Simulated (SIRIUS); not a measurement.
```xyz
8
Lattice="6.1300 0.0000 0.0000 0.0000 6.1300 0.0000 0.0000 0.0000 6.1300" Properties=species:S:1:pos:R:3 pbc="T T T"
Sb    3.0650    0.0000    0.0000
Sb    0.0000    3.0650    0.0000
Sb    0.0000    0.0000    3.0650
Sb    3.0650    3.0650    3.0650
Sn    0.0000    0.0000    0.0000
Sn    3.0650    3.0650    0.0000
Sn    3.0650    0.0000    3.0650
Sn    0.0000    3.0650    3.0650
```

Space group Fm-3m.

These are results of SIRIUS, SIRIUS Kohn-Sham DFT of a periodic cell, PBE, all-electron FP-LAPW, not measurements.

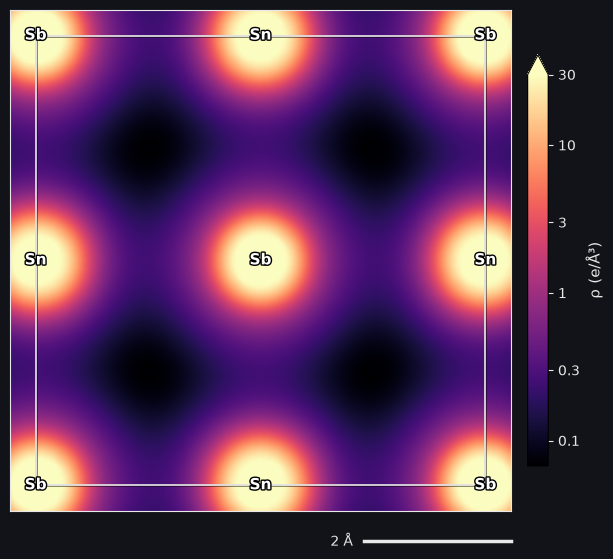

SnSb. Total electron density on the (100) plane of the conventional cell.

The calculation treats all electrons.

Question: Describe what can be read from this map.

Answer:
- The section cuts through Sb and Sn sites.
- Sn–Sb (3.06 Å): ρ is about 0.25 e/Å³ halfway.
- Between the atoms the lowest density in this plane is 0.07 e/Å³.

Timing: the PBE single point behind this (2 atoms in its input) took 70 s of wall time on one thread of Arm Neoverse V1. The host was shared with other jobs.
